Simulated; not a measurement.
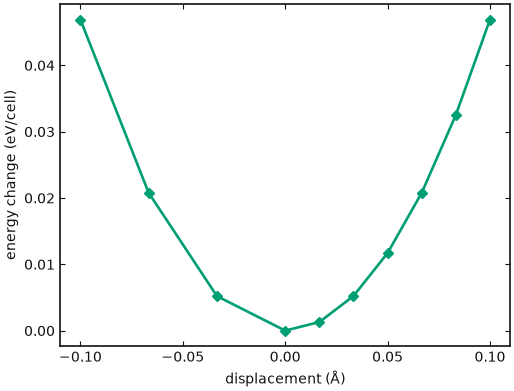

The plot gives the computed energy change against displacement.

Calculation: one atom of a crystal moved along a line, all else fixed, by plane-wave density functional theory with PAW datasets, free energies less that of the undisturbed cell, pressure positive in compression; scalar-relativistic. Level: PBE, no spin polarisation.

Q: For which of these solids was it computed?
A. BP, F-43m (No. 216), 11.8 Å³/atom, direction [-0.70711, 0.70711, 0.0], moved atom 5
B. BN, F-43m (No. 216), 6.0 Å³/atom, direction [0.57735, 0.57735, 0.57735], moved atom 5
C. SiC, P6_3mc (No. 186), 10.5 Å³/atom, direction [-0.5, -0.86603, 0.0], moved atom 3
D. ScAl₃, Pm-3m (No. 221), 17.3 Å³/atom, direction [0.70711, -0.70711, 0.0], moved atom 1

A: D, ScAl₃: energy change from 0.0000 eV/cell to 0.0469 eV/cell. The others give: SiC, energy change from 0.00 eV/cell to 2.10 eV/cell; BP, energy change from 0.0000 eV/cell to 0.4489 eV/cell; BN, energy change from 0.00 eV/cell to 6.01 eV/cell.

Time and hardware: 36 of the runs behind this (PBE single point; inputs of 4 to 8 atoms) needed 3.1 to 35 s of wall time each (median 11 s), on 1 to 2 threads of Arm Neoverse V2 or Intel Xeon 6975P-C (Granite Rapids). The hosts were shared, so the times are rough. The program was a development build.
